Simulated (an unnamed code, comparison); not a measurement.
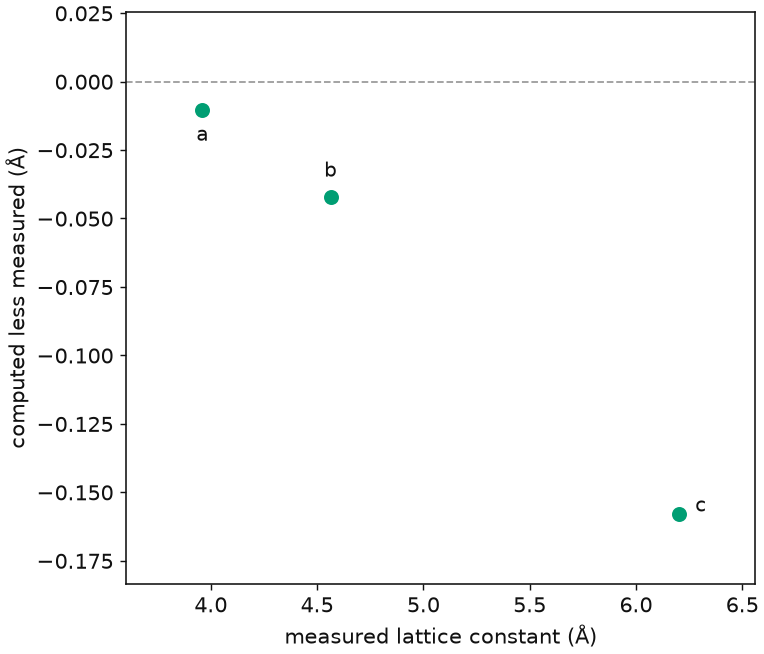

Calculation (unnamed code): density functional and related methods for the ideal system with static nuclei, beside a published experiment.

method PBEsol; wave cutoff 420 eV; k mesh 10x12x12.

Figure. Comparison of calculated and measured values of the lattice constant for LaNiC₂ (orthorhombic Amm2), space group Amm2 (No. 38). The deviations are plotted against the measured values.

The measurement: powder XRD, Rietveld refinement; powder.

The mean deviation, computed less measured, is −0.070 Å and the mean absolute deviation 0.070 Å; every computed value is too low. The largest miss is that of c: 6.045 computed against 6.203 Å measured. The values, computed (measured): a 3.950 (3.960); b 4.521 (4.564); c 6.045 (6.203).

Notes kept with the whole set of runs made for this paper; some concern runs or levels that aren't shown here:
- Cells, moduli and phonons were computed without spin-orbit coupling.
- The runs used are flagged as follows: more bands were taken in during the run (LDA elastic on 10×12×12).
- Plain PBE (with or without D3, U or spin-orbit coupling) is not among the levels shown.
- r2SCAN is not among the levels shown.

Wall-clock times with 4 atoms in the input, where recorded: LDA cell relaxation, 75 s; PBEsol cell relaxation, 4.2 min; LDA elastic-constant run, 13 min; PBEsol elastic-constant run, 38 min. They ran on 2 threads of Arm Neoverse V1 or Intel Xeon 6975P-C (Granite Rapids). This isn't a like-for-like benchmark. The hosts were shared with other jobs. The unnamed code was a development build.
